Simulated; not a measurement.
## Geometry relaxation, with input and output: HfO$_{2}$ (part 4 of 4)

HfO$_{2}$ (slab, 24 atoms in the cell); DFT PBE+D3(BJ), scalar-relativistic, plane waves, PAW, no spin polarisation; cutoff 420 eV, 3×3×1 k-mesh, Gaussian smearing of 0.05 eV. The structure derives from an entry of the Crystallography Open Database. The input holds or restrains some coordinates. It belongs to a series of runs on one base structure; here: clean slab, lower planes held.

Geometry of the input (Å; fractional positions):
```
5.1261  0.0000  0.0000
0.0000  5.2022  0.0000
0.0000  0.0000  25.7472
O  0.6348  0.2419  0.3107
O  0.5361  0.7581  0.3192
O  0.1832  0.3358  0.3471
Hf 0.8445  0.5424  0.3573
Hf 0.4119  0.0424  0.3743
O  0.0731  0.8358  0.3844
O  0.7203  0.2581  0.4123
O  0.6216  0.7419  0.4208
O  0.2687  0.1642  0.4487
Hf 0.9300  0.9576  0.4589
Hf 0.4973  0.4576  0.4759
O  0.1586  0.6642  0.4860
O  0.8057  0.2419  0.5140
O  0.7071  0.7581  0.5224
O  0.3542  0.3358  0.5503
Hf 0.0154  0.5424  0.5605
Hf 0.5828  0.0424  0.5775
O  0.2441  0.8358  0.5877
O  0.8912  0.2581  0.6156
O  0.7925  0.7419  0.6240
O  0.4396  0.1642  0.6519
Hf 0.1009  0.9576  0.6621
Hf 0.6683  0.4576  0.6791
O  0.3295  0.6642  0.6893
```

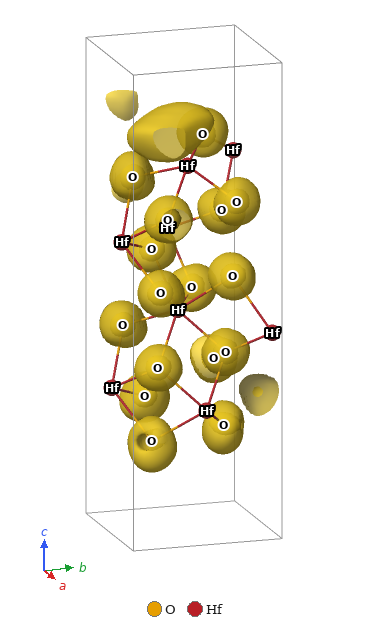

Fig. 1: Isosurface of the ELF at 0.75 (yellow), seen slightly off an axis. Core shells and regions of very low density are left out. Sticks mark near contacts. Values along some short contacts: Hf–O (1.95 Å): the ELF peaks at about 0.80 in the valence shell of O, 0.6 Å from its nucleus, and drops to about 0.20 between the two atoms; a polar contact without a shared pair, in a metal. Hf–O (2.02 Å): the ELF peaks at about 0.80 in the valence shell of O, 0.6 Å from its nucleus, and drops to about 0.20 between the two atoms (a polar contact without a shared pair, in a metal). The fields are those of the smooth PAW valence density.

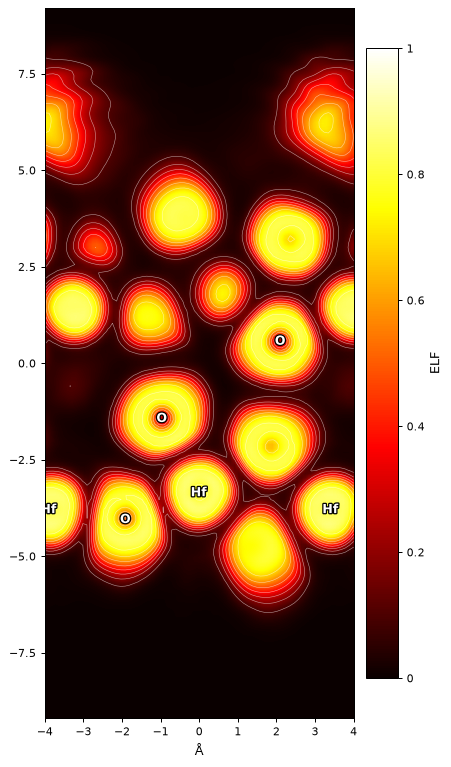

Fig. 2: ELF on the (110) plane of the calculation cell, a cut from vacuum to vacuum. Hf–O (2.05 Å): the ELF peaks at about 0.85 in the valence shell of O, 0.6 Å from its nucleus, and drops to about 0.20 between the two atoms; no shared pair; the contact is polar. Hf–O (2.15 Å): the ELF peaks at about 0.85 in the valence shell of O, 0.6 Å from its nucleus, and drops to about 0.15 between the two atoms; no shared pair; the contact is polar. The strong features right at Hf lie inside the PAW spheres (semicore, d or f shells) and say nothing about bonding.

A run of the PBE+D3(BJ) relaxation behind this (24 atoms in its input) took 2.6 min of wall time on 8 threads of Intel Xeon Platinum 8259CL (Skylake/Cascade Lake), with a peak memory of 2.9 GiB. The command was `dft run input.yaml --threads 8 --pin off --max-ram 20480MiB --backend cpu --events-out ev --progress --plain --runs-dir out`. The host was shared, so the time is rough. The program was a development build.
